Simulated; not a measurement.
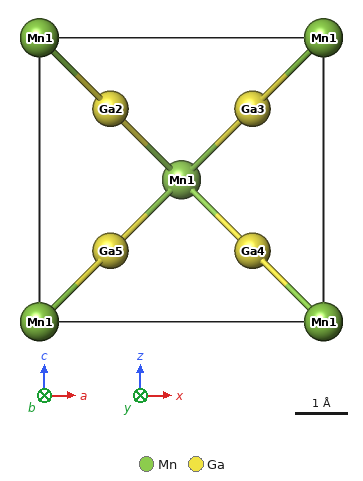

Solid MnGa4 (Im-3m): the ratio of the cell's length along z to its lengths across, counted as 1 for the reference, is changed at fixed volume (a tetragonal or Bain path), with the atoms kept at their fractional coordinates. x, y and z are the Cartesian axes of the input. The picture shows the reference cell. A ball-and-stick model of the conventional cell (2 times the calculation's cell), seen along the b axis. Lengths and directions refer to the drawn axes.

All numbers below come from an electronic-structure code, DFT PBEsol, scalar-relativistic, plane waves, PAW. Settings: plane-wave cutoff 420 eV; k-point mesh 14 × 14 × 14; occupations gaussian; smearing width 0.15 eV; collinear spin. Energies (free energies at the smearing named) are counted from the relaxed crystal.

Input file:
```yaml
crystal:
  lattice:
    - [-2.7547829049, 2.7547829049, 2.7547829049]
    - [2.7547829049, -2.7547829049, 2.7547829049]
    - [2.7547829049, 2.7547829049, -2.7547829049]
  atoms:
    - { symbol: Mn, position: [0.0, 0.0, 0.0], spin: 0.62 }
    - { symbol: Ga, position: [0.0, 0.0, 0.5] }
    - { symbol: Ga, position: [0.0, 0.5, 0.0] }
    - { symbol: Ga, position: [0.5, 0.0, 0.0] }
    - { symbol: Ga, position: [0.5, 0.5, 0.5] }
basis:
  ecutwfc: 420
kpoints:
  mp_grid: { grid: [14, 14, 14] }
hamiltonian:
  xc: pbesol
scf:
  occupations: { method: gaussian, width: 0.15 }
output:
  forces: true
  stress: true
  eigenvalues: true
  populations: true
magnetization:
  spin_polarized: true
```

Launched with:
```bash
dft run input.yaml --threads 1 --pin off --max-ram 2560MiB --backend cpu --events-out ev --progress --plain --runs-dir out
```

### What energies does the calculation give (the relative ratio: 0.707, 0.850, 1.000, 1.200, 1.414)?

```tsv
axial ratio over its reference value	E − E(ref) (meV/atom)
0.707	672
0.850	129
1.000	0
1.200	124
1.414	428
```

Of the computed points the lowest is at the relative ratio 1.00, 0 meV/atom. At the ends of the scan the energy is 672 meV/atom (0.707) and 428 meV/atom (1.414). The distortion takes the space group from Im-3m to I4/mmm. At the relative ratio 1.414 the cell of the drawing goes a 5.510 → 4.909 Å, b 5.510 → 4.909 Å, c 5.510 → 6.941 Å.

The computed profile:

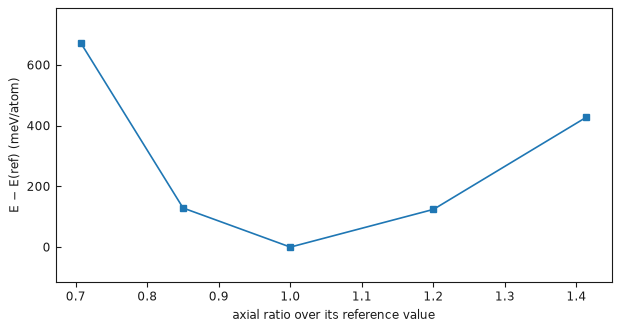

Run times: 5 of the runs behind this (PBEsol single point; inputs of 5 atoms) took 22 to 71 s of wall time each (median 57 s), on one thread of AMD EPYC 9R45 (Zen 5). The hosts were shared, and the program was a development build.
